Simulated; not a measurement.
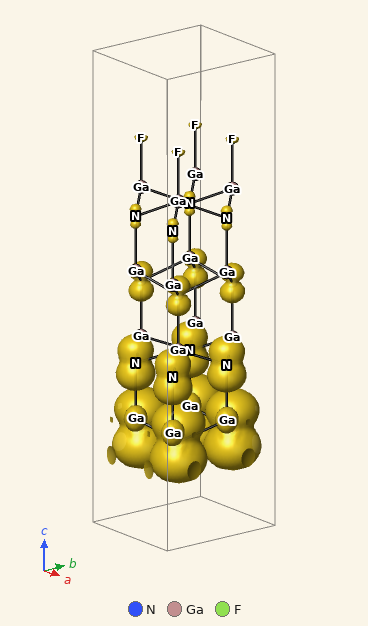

Figure. Ga$_{4}$N$_{4}$F (slab). Isosurfaces of the spin density at +0.015 (yellow) and −0.015 e/Å³ (cyan), seen slightly off an axis. Sticks mark near contacts.

Relaxed with some atoms or directions held in place (force components of up to 1.8 eV/Å remain); spin-polarised.

Level of theory: DFT PBEsol, scalar-relativistic, plane waves, PAW.

In a PAW calculation such maps are meaningful between the atoms, not at the nuclei.

### Which atoms carry the moments, and with what signs?

The largest spin moments sit on N: +0.5 μB in one cell of 9 atoms, with smaller moments on other sites: N (up to +0.10 μB): with much of the spin spread outside that site. The cell of the calculation (9 atoms) carries 0.8 μB of net spin moment. Only one sign reaches the isovalue.

The PBEsol relaxation behind this (9 atoms in its input) needed 2.5 min on 2 threads of AMD EPYC 7R43 (Zen 3), with a peak memory of 0.68 GiB. The host was shared with other jobs. The program was a development build.
